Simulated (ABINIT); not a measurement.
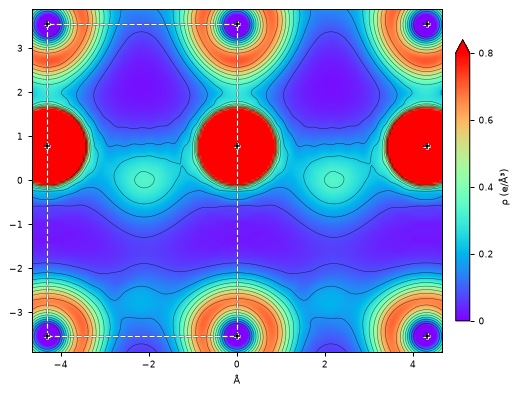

The valence charge density (pseudo) on a plane through atoms (crosses mark nuclei in the plane).

Level of theory: ABINIT 10.8.3, Kohn-Sham DFT of a periodic cell, PBE, JTH PAW PBE v2.0.

Candidates:
A. CuI, a = 4.31 Å, b = 4.31 Å, c = 7.09 Å, α = 90.00°, β = 90.00°, γ = 120.00°. Space group P1; not relaxed (largest force 0.5 eV/Å).
B. Fe, a = 2.43 Å, b = 2.43 Å, c = 3.84 Å, α = 90.00°, β = 90.00°, γ = 120.00°. Space group P6₃/mmc; a cell that goes back to a database of computed crystals (as listed there, or changed since), not necessarily the ambient phase; computed pressure about 10 GPa in this cell; spin-polarised.
C. ZnCo$_{3}$C, a = 3.73 Å, b = 3.73 Å, c = 3.73 Å, α = 90.00°, β = 90.00°, γ = 90.00°. Space group Pm-3m; a cell that goes back to a database of computed crystals (as listed there, or changed since), not necessarily the ambient phase; spin-polarised.

**Which system is this?**

Candidate A: CuI on the (100) plane of the conventional cell, which holds I and Cu.

Time and hardware: 3 timed runs behind this (PBE single point; inputs of 2 to 5 atoms) took 2.2 to 16 min of wall time each, on one thread of Arm Neoverse V1. Launch command: `abinit run.abi > log 2>&1`. The hosts were shared with other jobs.
